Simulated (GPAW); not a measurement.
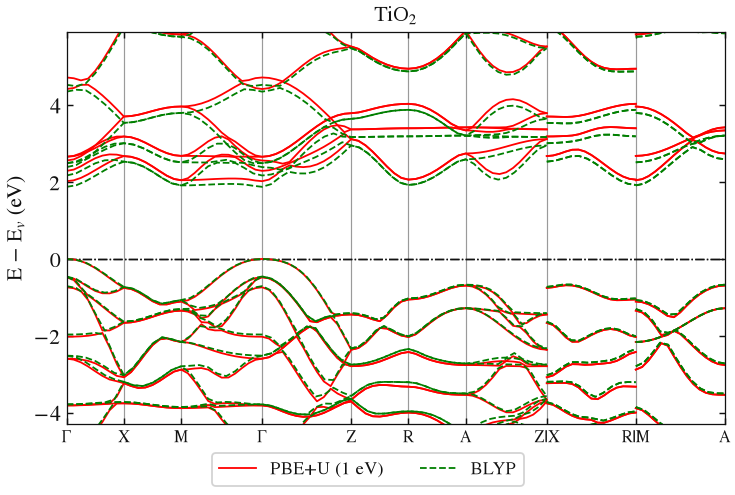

Band structures of rutile TiO2, space group P4_2/mnm (No. 136), 6 atoms in the cell (a = 4.600 Å, c = 2.959 Å (tetragonal axes)), by two methods on the same cell. Each is counted from its own valence-band top.

### How do the methods compare?

PBE+U (1 eV) gives a gap of 2.02 eV along the path and BLYP gives a gap of 1.88 eV along the path.

Settings. PBE+U (1 eV): Ti d U = 1 eV, GPAW PAW data sets (gpaw-data 1.2.1), no spin polarisation, no spin-orbit coupling, 4×4×7 k mesh, 800 eV cutoff, Fermi-Dirac smearing of 0.05 eV (GPAW). BLYP: PAW data sets generated in the run's folder for this functional, no spin polarisation, no spin-orbit coupling, 4×4×6 k mesh, 800 eV cutoff, Fermi-Dirac smearing of 0.05 eV (GPAW).

Bands are joined in order of energy. The cell is at 6 GPa in PBE+U (1 eV) and 11 GPa in BLYP. The cell is a database's computed one. BLYP: the k mesh is coarse. LDA, GGA and most meta-GGA functionals understate gaps.

Wall times with 6 atoms in the input: PBE+U band structure, 1.9 min on one thread of Intel Xeon 6975P-C (Granite Rapids); BLYP band structure, 2.1 min on one thread of Intel Xeon Platinum 8488C (Sapphire Rapids). Each time covers all that its run computed. The hosts were shared with other jobs, which can slow a run.
